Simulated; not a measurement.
Cell and atoms:

```xyz
15
Lattice="6.0651 0.0000 0.0000 -3.0326 5.2525 0.0000 0.0000 0.0000 9.3973" Properties=species:S:1:pos:R:3 pbc="T T T"
Rb    0.0000    3.5017    6.0436
Cl    0.0000    3.5017    1.2492
O     1.2156    2.7999    0.6840
O     0.0000    4.9053    0.6840
O    -1.2156    2.7999    0.6840
Rb    0.0000    0.0000    9.1760
Cl    0.0000    0.0000    4.3816
O    -1.8170    4.5507    3.8165
O     0.0000    1.4037    3.8165
O     1.8170    4.5507    3.8165
Rb    3.0326    1.7508    2.9112
Cl    3.0326    1.7508    7.5140
O     4.2482    1.0490    6.9489
O     3.0326    3.1545    6.9489
O     1.8170    1.0490    6.9489
```

Question: Summarise the structure in words.

Answer: The solid is RbClO₃. The symmetry is that of R3m (No. 160), on a rhombohedral (trigonal R) lattice. The cell has 15 atoms, namely 3 Rb, 3 Cl, 9 O. Counting atoms within bonding range gives coordination numbers of Rb 9, Cl 3 and O 4.

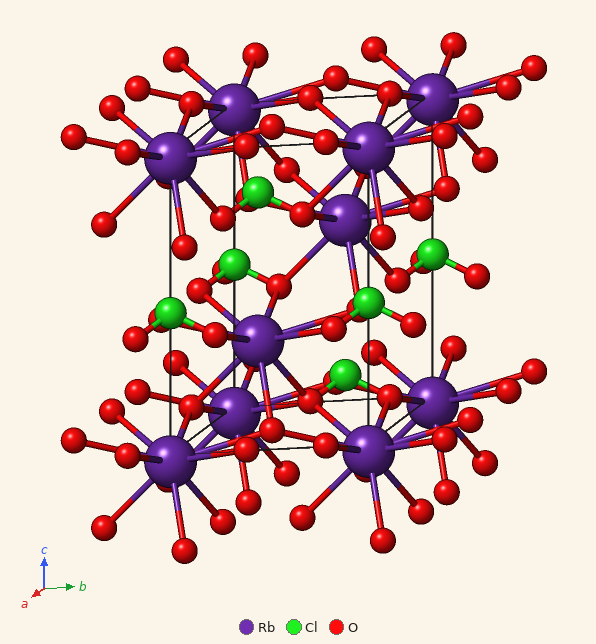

An orthographic ball-and-stick view of the structure, slightly off an axis. Thin lines show the conventional unit cell, with boundary atoms drawn in all their periodic places. Some neighbours outside the box are added.

The structure was taken from a structure as deposited in the Crystallography Open Database. Earlier steps of the study may have refined or changed the cell and positions. The program was used for an electronic-structure calculation on it.

Cost: the run behind this (5 atoms in its input, 3 SCF iterations) took 10 s of wall time on one thread of Intel Xeon 6975P-C (Granite Rapids). The command was `dft run input.yaml --threads 1 --pin off --max-ram 2560MiB --backend cpu --events-out ev --progress --plain --runs-dir out`. The host was shared with other jobs. The program was a development build.
